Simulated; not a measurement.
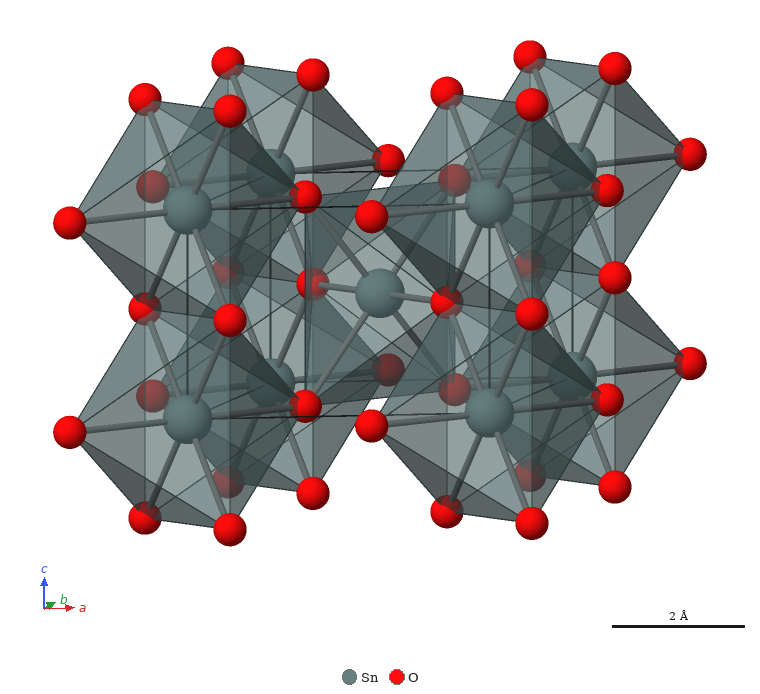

**Figure 1.** The structure as given in the input (polyhedral view of the cell of the calculation, seen slightly off an axis; polyhedra are completed across the faces of the cell). An atom can appear more than once, as a periodic image.

Run report: SnO2, single-point calculation

SnO2 (P2₁/c, 6 atoms in the cell), computed with DFT r2SCAN, scalar-relativistic, plane waves, PAW, no spin polarisation.

The structure derives from an entry of the Crystallography Open Database. It belongs to a series of runs on one base structure; here: strain +0.0525 x Voigt [0, 0, 0, 0, 1, 0], atoms carried along. Figures and captions count atoms from 1; the log counts them from 0 in places.

The input:
```yaml
crystal:
  lattice:
    - [4.7602164773, 0.0, 0.1249556825]
    - [0.0, 4.7602164773, 0.0]
    - [0.0840148338, 0.0, 3.2005650988]
  atoms:
    - { symbol: Sn, position: [0.0, 0.0, 0.0] }
    - { symbol: Sn, position: [0.5, 0.5, 0.5] }
    - { symbol: O, position: [0.3058934984, 0.3058934984, 0.0] }
    - { symbol: O, position: [0.1941065016, 0.8058934984, 0.5] }
    - { symbol: O, position: [0.6941065016, 0.6941065016, 0.0] }
    - { symbol: O, position: [0.8058934984, 0.1941065016, 0.5] }
basis:
  ecutwfc: 500
kpoints:
  mp_grid: { grid: [6, 6, 8] }
hamiltonian:
  xc: r2scan
scf:
  occupations: { method: gaussian, width: 0.05 }
output:
  forces: true
  stress: true
  eigenvalues: true
  write_density: true
  write_potential: true
  elf: true
  volumetric_format: npy
```

Run on 1 thread of Arm Neoverse V1, 24 GiB of memory available, shared host.

Run as:
```bash
dft run input.yaml --threads 1 --pin off --max-ram 2560MiB --backend cpu --events-out ev --progress --plain --runs-dir out
```

Output:
```
Engine: dft, aarch64-unknown-linux-gnu
Pseudopotentials: kind: paw
Pseudopotential: Sn, paw, valence charge 14, recommended cutoff 500 eV (meta_gga), Sn.paw
Pseudopotential: O, paw, valence charge 6, recommended cutoff 500 eV (meta_gga), O.paw
Functional definition: r2SCAN
  parameter k0 = 0.174
  parameter k1 = 0.065
  parameter a1 = 4.9479
  exchange = r2scan_x(k0 = k0, k1 = k1, a1 = a1)
  correlation = r2scan_c
Crystal: 6 atoms, lattice volume = 72.474 Å³
Basis set: ecut = 500 eV, 1853 PW (Γ), exchange–correlation on 144×144×96 points (64 copies of the dense FFT grid, shifted against one another)
Bands: 32, of which v1, the nominal top of the filled ones, is band 26 counted from 1 (25 counted from 0)
Symmetry: 4 space group operations
Space group: P21/c (ITA 14), of the structure as read, at distance tolerance 4.2e-5 Å
k-points: 104 of 288
Non-local potential: Sn, projectors of the file, l = 0: 2, l = 1: 2, l = 2: 2, l = 3: 2
Non-local potential: O, projectors of the file, l = 0: 2, l = 1: 2, l = 2: 1
PAW form: soft (Blöchl's): semilocal exchange-correlation on the pseudo side does not see the compensation charge
PAW frozen core: Sn, regenerated for the run's functional (the file was generated under x = pbe(κ = 0.804, μ = 0.2195149727645171), c = pbe(β = 0.06672455060314922))
PAW frozen core: O, regenerated for the run's functional (the file was generated under x = pbe(κ = 0.804, μ = 0.2195149727645171), c = pbe(β = 0.06672455060314922))
PAW one-centre angular grid: Sn, 590 points (default); XC on 249 of its mesh's 2787 points in the sphere
PAW one-centre angular grid: O, 302 points (default); XC on 160 Gauss nodes
Initial density: superposition of atomic densities (neutral atoms: chi_scale 0, normalization atom), corrected by the library's trained network
Initial wavefunctions: pseudopotential atomic-orbital guess
Functional: x = r2scan, c = r2scan; τ floored in thin density (d = 2e-4 eV/Å³)
SCF iter   1: F=—  HF=-14352.250845 eV  |F-HF|=—  |Δ(HF+E_count)|=         —  Δρ=1.03e-2  dr2=5.61e-2  dr2_τ=2.71e-1  ethr=1.77e-3  ⟨swp⟩=6.0  Hψ=14568  notcnv=0  defer=16
preconditioner: auto → Resta (q_TF=auto, 2.581 Å⁻¹)  ε∞=3.3  [insulator: Δε(μ)=1.818 eV  Ē_g=20.800 eV  σ=0.050 eV  W_gap=1.00  n_scr=18 (ndim 8)  ℏωp=31.5 eV  f_vac=0.029  D(μ)=0.00/eV (n_scr^D=0)  ε∞_Penn≈3.3]
SCF iter   2: F=—  HF=-14352.355489 eV  |F-HF|=—  |Δ(HF+E_count)|=   1.05e-1  Δρ=6.11e-3  dr2=1.49e-2  dr2_τ=1.00e-3  ethr=1.08e-4  ⟨swp⟩=2.0  Hψ=6261  notcnv=0  defer=186
SCF iter   3: F=—  HF=-14352.354539 eV  |F-HF|=—  |Δ(HF+E_count)|=   9.50e-4  Δρ=8.23e-4  dr2=4.61e-4  dr2_τ=9.90e-5  ethr=2.87e-5  ⟨swp⟩=1.0  Hψ=3142  notcnv=0  defer=186
SCF iter   4: F=—  HF=-14352.354626 eV  |F-HF|=—  |Δ(HF+E_count)|=   8.70e-5  Δρ=2.81e-4  dr2=4.09e-5  dr2_τ=4.24e-6  ethr=8.86e-7  ⟨swp⟩=2.1  Hψ=4744  notcnv=0  defer=186
SCF iter   5: F=—  HF=-14352.354633 eV  |F-HF|=—  |Δ(HF+E_count)|=   7.07e-6  Δρ=1.21e-4  dr2=1.22e-5  dr2_τ=7.21e-7  ethr=7.86e-8  ⟨swp⟩=2.0  Hψ=4798  notcnv=0  defer=186
SCF iter   6: F=—  HF=-14352.354630 eV  |F-HF|=—  |Δ(HF+E_count)|=   2.75e-6  Δρ=5.64e-5  dr2=2.43e-6  dr2_τ=7.37e-8  ethr=2.35e-8  ⟨swp⟩=2.2  Hψ=5647  notcnv=0  defer=186
SCF iter   7: F=-14352.354630 eV  HF=-14352.354630 eV  |F-HF|=1.34e-8  |Δ(HF+E_count)|=   6.08e-7  Δρ=7.04e-6  dr2=3.26e-8  dr2_τ=1.89e-9  ethr=1.92e-10  ⟨swp⟩=13.1  Hψ=26767  notcnv=0
SCF 1 converged in 7 iterations: F = -14352.354630 eV  dr2 = 3.26e-8
  greatest PAW one-centre occupation: 0.996 electrons in one spin orbital (limit 2), on the Sn atom at site 1 (counted from 0), in its partial waves of l = 2
SCF converged after 7 iterations
Free energy (F): -14352.354630 eV
Harris-Foulkes:  -14352.354630 eV  (|F-HF|=1.34e-8)
Internal energy: -14352.354630 eV  (E = F + TS)
E sigma→0 (E₀):  -14352.354630 eV
Fermi energy:    9.792930 eV
--- Per-component energies (eV) ---
  E_band       = -164.374451
  E_kinetic    = 1085.988666
  E_local      = -2885.560219  (includes V_loc(G=0)·N_el)
  E_nonlocal   = 131.572975
  E_hartree    = 1502.248117
  E_xc         = -1035.911828
  E_vxc        = -622.809030  (∫ρ·V_xc dr)
  E_paw        = -8986.234148  (= ΣΔE_a)
  E_vpaw       = -917.371914  (= ΣTr[D̂ρ^β])
  E_aug_tail   = 0.004013  (compensation charges beyond the density's cutoff)
  E_vtau       = 39.301390  (kinetic-family band-sum trace: ∫τ·v_τ [+ j·A + Jᵃ·Aᵃ] dr)
  E_ewald      = -4165.805082
  E_core_change = 1.342876  (= ΣΔE_core)
  E_smearing   = -0.000000  (= −TS)
  E_closure    = -0.000000  (closes the sum)
  Σ components = -14352.354630   (vs F -14352.354630, Δ=0.00e0)
--- Forces (eV/Å), atoms counted from 1 ---
  atom   1  Sn    -0.00000000     0.00000000    -0.00000000
  atom   2  Sn     0.00000000     0.00000000     0.00000000
  atom   3  O     -0.02855137    -0.02178700     0.26895159
  atom   4  O      0.02855137    -0.02178700    -0.26895159
  atom   5  O      0.02855137     0.02178700    -0.26895159
  atom   6  O     -0.02855137     0.02178700     0.26895159
  max |Σ_I F_I| component: 3.47e-18 eV/Å
--- Stress (GPa, compression-positive) ---
        0.564443       0.000000      -6.170291
        0.000000       0.427236       0.000000
       -6.170290       0.000000       0.697003
  P = ⅓ Tr σ = 0.5629 GPa (5.629 kbar)
--- Band table (eV; the first three rows and the last of 104) ---
  k-point 0: bands = ["-12.8778", "-12.0024", "-11.7103", "-11.6911", "-11.6760", "-11.5977", "-11.5489", "-11.4741", "-11.4304", "-11.4264", "-10.7649", "-9.1433", "-9.1328", "-7.1597", "0.8493", "4.7733", "4.8735", "5.1014", "5.7650", "6.9270", "7.0126", "7.6674", "7.6961", "8.1175", "8.1445", "8.9088", "10.6771", "15.7277", "15.8533", "15.9430", "20.0365", "20.4488"]
  k-point 1: bands = ["-12.8033", "-11.9438", "-11.8540", "-11.8270", "-11.6641", "-11.6315", "-11.5444", "-11.4793", "-11.4494", "-11.4395", "-10.7084", "-8.8646", "-8.8606", "-7.2857", "0.8534", "4.8006", "5.0155", "5.0913", "5.8700", "5.9587", "6.8992", "7.1293", "7.1311", "8.1497", "8.1696", "8.7745", "11.6089", "16.0468", "16.5056", "16.6036", "19.2128", "21.2202"]
  k-point 2: bands = ["-12.6101", "-12.2258", "-12.1939", "-11.7451", "-11.6205", "-11.5933", "-11.5317", "-11.5004", "-11.4821", "-11.4563", "-10.4570", "-8.2956", "-8.2823", "-7.6660", "0.9157", "4.3811", "4.6974", "5.3607", "5.3690", "6.1037", "6.1162", "6.1805", "6.4529", "8.0451", "8.0644", "8.3999", "13.2485", "16.5218", "17.8826", "18.0754", "18.6826", "21.1863"]
  k-point 103: bands = ["-12.6134", "-12.6134", "-12.0809", "-12.0809", "-11.5442", "-11.5442", "-11.4768", "-11.4768", "-11.4405", "-11.4405", "-8.9748", "-8.9748", "-7.6083", "-7.6083", "1.0445", "1.0445", "3.9316", "3.9316", "6.3597", "6.3597", "6.5758", "6.5758", "7.8783", "7.8783", "8.1201", "8.1201", "14.4089", "14.4089", "18.5211", "18.5211", "20.6352", "20.6352"]
```

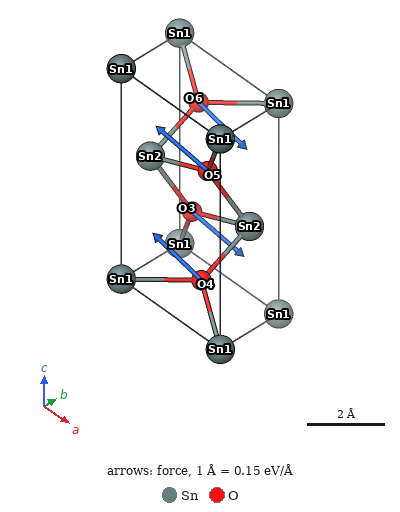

**Figure 2.** Forces on the atoms as blue arrows (ball-and-stick view of the cell of the calculation, set on other vectors, seen slightly off an axis; atoms are numbered from 1 in the order of the input). The largest act on all 4 O atoms (0.27 eV/Å). The geometry is not a stationary point of this energy.

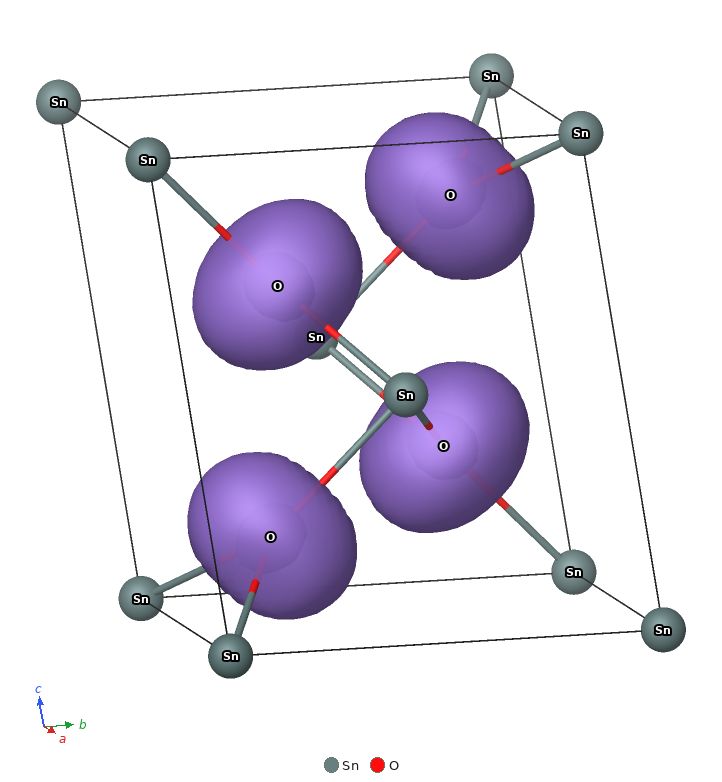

**Figure 3.** Isosurface of the electron localisation function at 0.7 (purple), seen slightly off an axis. Only the valence region is drawn (cores and ρ < 0.01 e/Å³ removed). Sticks mark near contacts. The outline is the cell set on symmetry axes. Values along some short contacts: Sn–O (2.03 Å): the ELF is about 0.25 at the midpoint. Sn–O (2.10 Å): the ELF is about 0.25 at the midpoint. The plotted fields are those of the smooth pseudo-waves, so they aren't physical inside the PAW spheres.

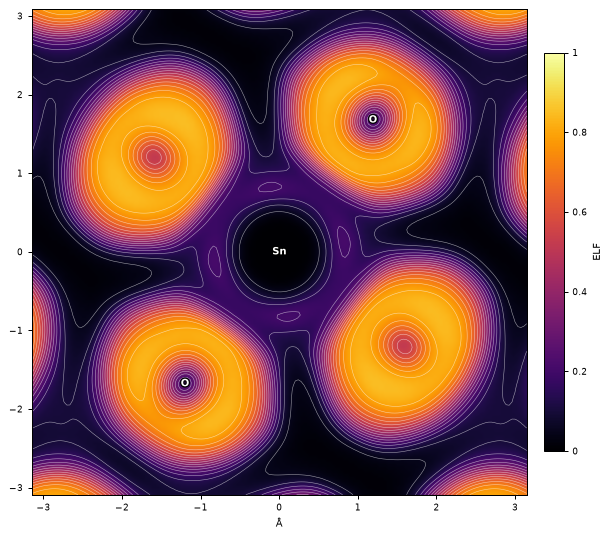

**Figure 4.** ELF on the (11̄0) plane of the conventional cell. The section cuts through Sn and O sites.

Key numbers:

```tsv
quantity	value
outcome	converged
space group (tolerance 0.01 Å)	P2₁/c (14)
electrons treated	52
free energy	−14352.3546 eV
Fermi energy	9.793 eV
gap on the k-point mesh	1.77 eV
pressure	0.56 GPa
largest force (length of the vector)	0.271 eV/Å
wall time	43 s
peak memory	0.6 GiB
```
